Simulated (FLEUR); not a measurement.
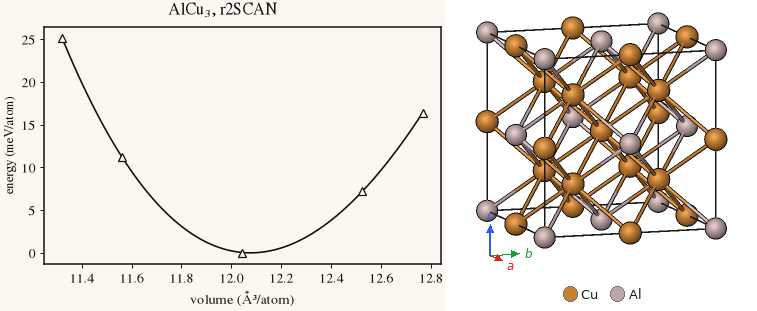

Plotted: energy against volume for AlCu₃, space group Fm-3m (No. 225). The conventional cell is drawn beside the plot.

Cell as given: a = 4.084 Å, b = 4.084 Å, c = 4.084 Å, α = 60.00°, β = 60.00°, γ = 60.00°; 4 atoms.

Computed with FLEUR MaX-R8.1 (later development tree): all-electron LAPW DFT, no spin polarisation; energies at scaled volumes of the given cell, shape and fractions fixed, counted from the fit's minimum, third-order Birch-Murnaghan fit. Level: r2SCAN.

k mesh 8×8×8; occupations Fermi–Dirac; smearing width 0.05 eV; potentials all electron; program settings basis FLAPW, kmax 4.62 1/bohr.

Tabulate the plotted points.

```csv
volume (Å³/atom),energy (meV/atom)
11.32,25.16
11.56,11.19
12.04,0.02
12.53,7.25
12.77,16.40
```
